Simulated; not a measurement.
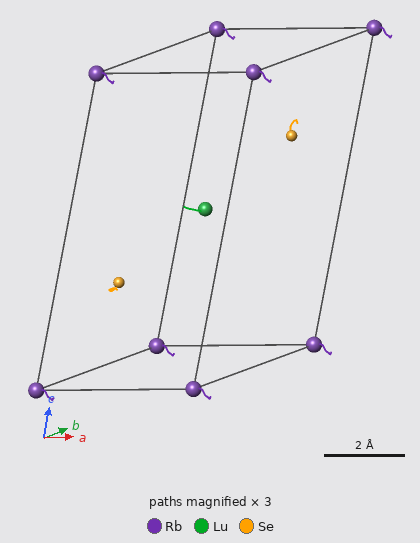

Molecular dynamics of a 4-atom cell of RbLuSe2 (built on the measured structure type), 90 fs long. Lines trace each atom's path, in the colour of its element; spheres stand at the starting positions. The excursions are magnified 3 times. Seen from a free direction in the reduced simulation cell.

These are results of DFT, PBE, plane waves, PAW, not measurements. Run with plane-wave cutoff 420 eV; k-point mesh 4 × 4 × 4; Fermi-Dirac smearing 0.069 eV; Langevin thermostat (NVT); set temperature 800 K; time step 3 fs.

Q: What do the traces tell about the motion?

A: In the second half of the run the atoms are, in the root-mean-square, this far from where they began (common drift taken out): Rb 0.18 Å, Se 0.14 Å, Lu 0.14 Å. The run lasts only 90 fs, too short to tell vibration from diffusion.

The run took 94 s on 4 threads of Arm Neoverse V2, on a shared host, peak memory 0.59 GiB.
